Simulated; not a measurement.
## Field-gradient calculation, with input and output: Ga

System: Ga (I4/mmm, 1 atom in the cell).
Method: DFT, PBE, PAW with the program's default frozen-core files, scalar-relativistic, no spin polarisation.

The structure derives from an entry of the Crystallography Open Database. Its volume is 1.05 times that of the source entry. It belongs to a series of runs on one base structure; here: volume scaled by 1.05, PAW files. Figures and captions count atoms from 1; the log counts them from 0 in places.

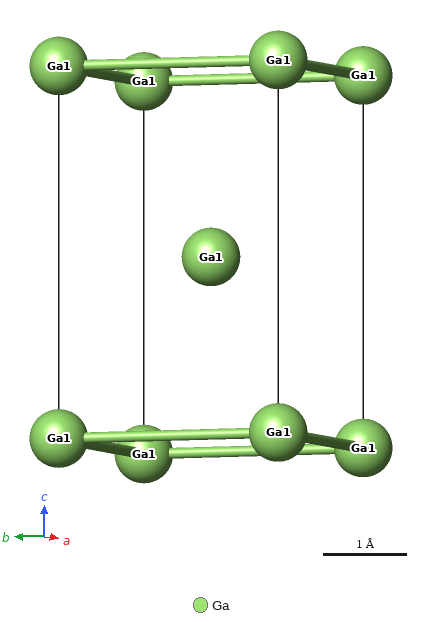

The structure (ball-and-stick view of the cell 2 times as large as that of the calculation, set on its symmetry axes, seen at an oblique angle; atoms are numbered from 1 in the order of the input).

### Key numbers

- outcome: converged
- space group (tolerance 0.01 Å): I4/mmm (139)
- electrons treated: 13
- free energy: −3782.9990 eV
- Fermi energy: 10.040 eV
- pressure: 1.25 GPa
- field gradient V_zz (10²¹ V/m²): Ga 2.02
- largest force (length of the vector): under 0.001 eV/Å
- hardware: 1 thread of Arm Neoverse V1, 24 GiB of memory available, shared host
- wall time: 18 s
- peak memory: 0.47 GiB

### Remarks

Warnings of the run: the k-point mesh lowers the symmetry that the run can use.

### The input
```yaml
crystal:
  lattice:
    - [-1.427020485, 1.427020485, 2.2655474793]
    - [1.427020485, -1.427020485, 2.2655474793]
    - [1.427020485, 1.427020485, -2.2655474793]
  atoms:
    - { symbol: Ga, position: [0.0, 0.0, 0.0] }
kpoints:
  mp_grid: { grid: [14, 14, 16] }
scf:
  occupations: { method: fermi_dirac, width: 0.05 }
hamiltonian:
  xc: pbe
  pseudopotentials: { kind: paw }
output:
  forces: true
  stress: true
  eigenvalues: true
  efg: { contact_densities: true }
  write_density: true
  write_potential: true
  elf: true
  volumetric_format: npy
```

Launch command:
```bash
dft run input.yaml --threads 1 --pin off --max-ram 3072MiB --backend cpu --events-out ev --progress --plain --runs-dir out
```

### What the program printed
```
Warning: crystal.symmetry: narrowed to the stabiliser of the k-point mesh — unitary ops 16 → 4; excluded 12 operations that carry a point of the 14×14×16 mesh (shift [0, 0, 0]) off the mesh (the run samples exactly the mesh kpoints.mp_grid names, as under crystal.symmetry.detect: false, and its converged state has the mesh's symmetry, not the crystal's; ε∞, the Born charges and the force constants of a linear response (`dielectric:` by the response, `phonons.method: dfpt`) are averaged over those of the crystal's operations that the state keeps within a tolerance, where `mesh_tensors`, `unaveraged_element` or `gamma_mean_max_change_ev_ang2` stands beside them; a row that `dielectric.field_direction` solves alone is averaged likewise, with nothing beside; a Γ-centred mesh of equal divisions is mapped onto itself by every operation and keeps the whole group, as does a half-shifted one under kpoints.further_shifts: images)
Engine: dft, aarch64-unknown-linux-gnu
Pseudopotentials: kind: paw
Pseudopotential: Ga, paw, valence charge 13, recommended cutoff 420 eV (normal), Ga.paw
Functional definition: PBE
  parameter kappa = 0.804
  parameter beta = 0.06672455060314922
  exchange = pbe_x(kappa = kappa, mu = beta*pi^2/3)
  correlation = pbe_c(beta = beta)
Crystal: 1 atoms, lattice volume = 18.454 Å³
Basis set: ecut = 420 eV, 355 PW (Γ), exchange–correlation on 48×48×48 points (8 copies of the dense FFT grid, shifted against one another)
Bands: 11, of which v1, the nominal top of the filled ones, is band 7 counted from 1 (6 counted from 0)
Symmetry: 4 space group operations
k-points: 849 of 3136
Non-local potential: Ga, projectors of the file, l = 0: 2, l = 1: 2, l = 2: 3, l = 3: 1
PAW form: soft (Blöchl's): semilocal exchange-correlation on the pseudo side does not see the compensation charge
PAW one-centre angular grid: Ga, 590 points (default); XC on 64 Gauss nodes
Initial density: superposition of atomic densities (neutral atoms: chi_scale 0, normalization atom), corrected by the library's trained network
Initial wavefunctions: pseudopotential atomic-orbital guess
Functional: x = pbe(κ = 0.804, μ = 0.2195149727645171), c = pbe(β = 0.06672455060314922)
SCF iter   1: F=—  HF=-3782.999083 eV  |F-HF|=—  |Δ(HF+E_count)|=         —  Δρ=1.34e-3  dr2=1.35e-4  ethr=1.77e-3  ⟨swp⟩=5.4  Hψ=56647  notcnv=0
preconditioner: auto → none  [metal: Δε(μ)=0.025 eV  Ē_g=21.672 eV  σ=0.050 eV  W_gap=0.13  n_scr=0 (ndim 8)  ℏωp=31.2 eV  f_vac=0.000  D(μ)=0.36/eV (n_scr^D=0)]
SCF iter   2: F=—  HF=-3782.998978 eV  |F-HF|=—  |Δ(HF+E_count)|=   1.05e-4  Δρ=4.78e-4  dr2=3.90e-5  ethr=1.04e-6  ⟨swp⟩=2.0  Hψ=20758  notcnv=0
SCF iter   3: F=—  HF=-3782.998968 eV  |F-HF|=—  |Δ(HF+E_count)|=   9.39e-6  Δρ=2.97e-4  dr2=7.34e-6  ethr=3.00e-7  ⟨swp⟩=2.0  Hψ=14517  notcnv=0  defer=2
SCF iter   4: F=—  HF=-3782.998974 eV  |F-HF|=—  |Δ(HF+E_count)|=   5.41e-6  Δρ=1.80e-4  dr2=2.39e-6  ethr=5.65e-8  ⟨swp⟩=1.0  Hψ=9043  notcnv=0  defer=2
SCF iter   5: F=—  HF=-3782.998974 eV  |F-HF|=—  |Δ(HF+E_count)|=   5.49e-7  Δρ=6.78e-5  dr2=3.64e-7  ethr=1.84e-8  ⟨swp⟩=2.0  Hψ=14564  notcnv=0  defer=1
SCF iter   6: F=-3782.998974 eV  HF=-3782.998974 eV  |F-HF|=1.19e-8  |Δ(HF+E_count)|=   1.63e-7  Δρ=9.89e-6  dr2=7.66e-9  ethr=7.69e-10  ⟨swp⟩=8.9  Hψ=61353  notcnv=0
SCF 1 converged in 6 iterations: F = -3782.998974 eV  dr2 = 7.66e-9
  greatest PAW one-centre occupation: 0.994 electrons in one spin orbital (limit 2), on the Ga atom at site 0 (counted from 0), in its partial waves of l = 2
SCF converged after 6 iterations
Free energy (F): -3782.998974 eV
Harris-Foulkes:  -3782.998974 eV  (|F-HF|=1.19e-8)
Internal energy: -3782.995996 eV  (E = F + TS)
E sigma→0 (E₀):  -3782.997485 eV
Entropy (-TS):   -0.002978 eV (-2.978 meV/atom)
Fermi energy:    10.040349 eV
--- Per-component energies (eV) ---
  E_band       = -31.496464
  E_kinetic    = 114.798927
  E_local      = -1766.604344  (includes V_loc(G=0)·N_el)
  E_nonlocal   = 422.232772
  E_hartree    = 831.018298
  E_xc         = -69.501774
  E_vxc        = -58.291218  (∫ρ·V_xc dr)
  E_paw        = -1985.540639  (= ΣΔE_a)
  E_vpaw       = -405.664493  (= ΣTr[D̂ρ^β])
  E_aug_tail   = -0.000105  (compensation charges beyond the density's cutoff)
  E_ewald      = -1329.399131
  E_smearing   = -0.002978  (= −TS)
  E_closure    = 0.000000  (closes the sum)
  Σ components = -3782.998974   (vs F -3782.998974, Δ=0.00e0)
--- Forces (eV/Å), atoms counted from 1 ---
  atom   1  Ga    -0.00000000     0.00000000     0.00000000
  max |Σ_I F_I| component: 1.48e-31 eV/Å
--- Stress (GPa, compression-positive) ---
        1.380302      -0.135998       0.098897
       -0.135998       1.380302       0.098897
        0.098897       0.098897       0.975362
  P = ⅓ Tr σ = 1.2453 GPa (12.453 kbar)
--- PAW observables at the nuclei: V_zz in 10²¹ V/m², potentials from the cell's mean, atoms counted from 1 ---
  atom   1  Ga V_zz =    +2.024354   η = 0.0537   by run symmetry: allowed
            electrostatic potential = -4133.421250 V   contact ρ = 187444.588071 e/Å³
--- Band table (eV; the first three rows and the last of 849) ---
  k-point 0: bands = ["-4.9632", "-4.8458", "-4.8456", "-4.8261", "-4.7007", "-1.1887", "22.4978", "22.4981", "22.5063", "25.8370", "26.1598"]
  k-point 1: bands = ["-4.9495", "-4.8531", "-4.8399", "-4.8215", "-4.7072", "-1.0422", "21.4112", "21.6826", "21.9873", "24.3434", "27.1604"]
  k-point 2: bands = ["-4.9100", "-4.8745", "-4.8227", "-4.8113", "-4.7255", "-0.6006", "19.6811", "20.1774", "20.8417", "22.6469", "27.8679"]
  k-point 848: bands = ["-5.0877", "-5.0111", "-4.6422", "-4.6361", "-4.6359", "6.1725", "6.5612", "16.3810", "16.3812", "19.5567", "20.2569"]
```

### File rho_z.tsv
```
# z_ang	rho[e/angstrom^3]
# format = dft-planar-average/11
# lattice	-1.427020485	1.427020485	2.265547479
# lattice	1.427020485	-1.427020485	2.265547479
# lattice	1.427020485	1.427020485	-2.265547479
# sites	1
# site	31	0.000000000	0.000000000	0.000000000
0.000000	1.938944e0
0.126419	1.817470e0
0.252838	1.506331e0
0.379257	1.126794e0
0.505676	7.900293e-1
0.632094	5.476424e-1
0.758513	3.962197e-1
0.884932	3.085688e-1
1.011351	2.581216e-1
1.137770	2.276704e-1
1.264189	2.088806e-1
1.390608	1.985508e-1
1.517027	1.952840e-1
1.643446	1.985508e-1
1.769865	2.088806e-1
1.896283	2.276704e-1
2.022702	2.581216e-1
2.149121	3.085688e-1
2.275540	3.962197e-1
2.401959	5.476424e-1
2.528378	7.900293e-1
2.654797	1.126794e0
2.781216	1.506331e0
2.907635	1.817470e0
```

### File v_z.tsv
```
# z_ang	v_es[eV]	v_tot[eV]
# format = dft-planar-average/11
# xc	pbe
# density_cutoff_ev	1680
# datasets	Ga=:simpson_from_first_knot:soft
# lattice	-1.427020485	1.427020485	2.265547479
# lattice	1.427020485	-1.427020485	2.265547479
# lattice	1.427020485	1.427020485	-2.265547479
# sites	1
# site	31	0.000000000	0.000000000	0.000000000
0.000000	3.294815e0	-8.002226e0
0.126419	3.352752e0	-7.916453e0
0.252838	3.526090e0	-7.658646e0
0.379257	3.813448e0	-7.230110e0
0.505676	4.211739e0	-6.637905e0
0.632094	4.716577e0	-5.894437e0
0.758513	5.322279e0	-5.020492e0
0.884932	6.018733e0	-4.052971e0
1.011351	6.779566e0	-3.049706e0
1.137770	7.547324e0	-2.087359e0
1.264189	8.226521e0	-1.264090e0
1.390608	8.703988e0	-6.939152e-1
1.517027	8.879056e0	-4.859719e-1
1.643446	8.703988e0	-6.939152e-1
1.769865	8.226521e0	-1.264090e0
1.896283	7.547324e0	-2.087359e0
2.022702	6.779566e0	-3.049706e0
2.149121	6.018733e0	-4.052971e0
2.275540	5.322279e0	-5.020492e0
2.401959	4.716577e0	-5.894437e0
2.528378	4.211739e0	-6.637905e0
2.654797	3.813448e0	-7.230110e0
2.781216	3.526090e0	-7.658646e0
2.907635	3.352752e0	-7.916453e0
```

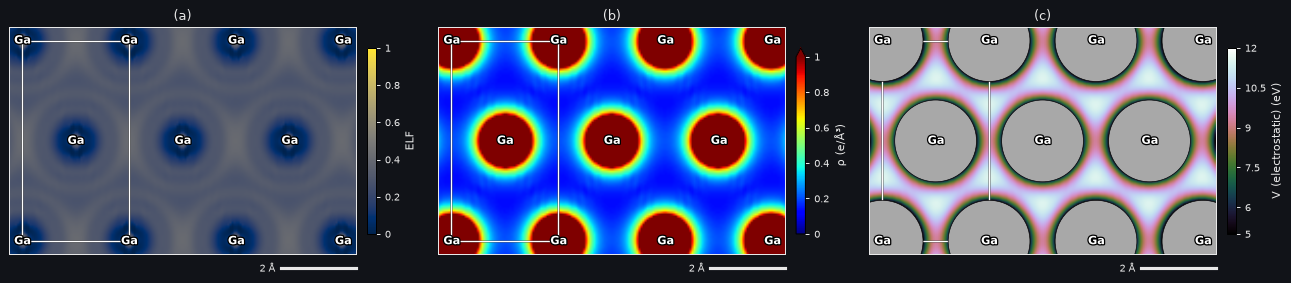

(a) ELF; (b) valence charge density (pseudo); (c) electrostatic potential (local pseudopotential plus Hartree) felt by an electron on the (011) plane of the conventional cell. Grey discs, where drawn, cover atomic cores. The section cuts through Ga sites. Ga–Ga (2.85 Å): the density is about 0.2 e/Å³ at the midpoint; the ELF is about 0.40 at the midpoint, as expected for nearly free electrons, as in a simple metal. Away from the nuclei the density in this plane falls to 0.13 e/Å³ at its lowest. The strong features right at Ga lie inside the PAW spheres (semicore, d or f shells) and say nothing about bonding. Outside the cores the potential energy rises away from the atoms and is highest about 1.7 Å from the nearest atoms; outside the discs it spans about 6 eV, and its zero is arbitrary. The plotted fields are those of the smooth pseudo-waves, so they aren't physical inside the PAW spheres.

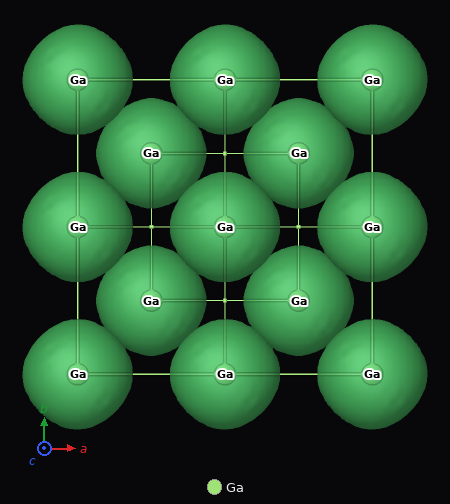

Isosurface of the valence electron density at 0.3 e/Å³ (green), seen along the c axis. Sticks mark near contacts. The outline is the cell set on symmetry axes. At this value the density breaks into separate islands; it holds about 80 % of the electrons treated as valence (semicore included). It is pinched off along the Ga–Ga (2.85 Å) contacts. On the grid the lowest density along these lines, outside the cores, is 0.2 e/Å³ (Ga–Ga, 2.85 Å).
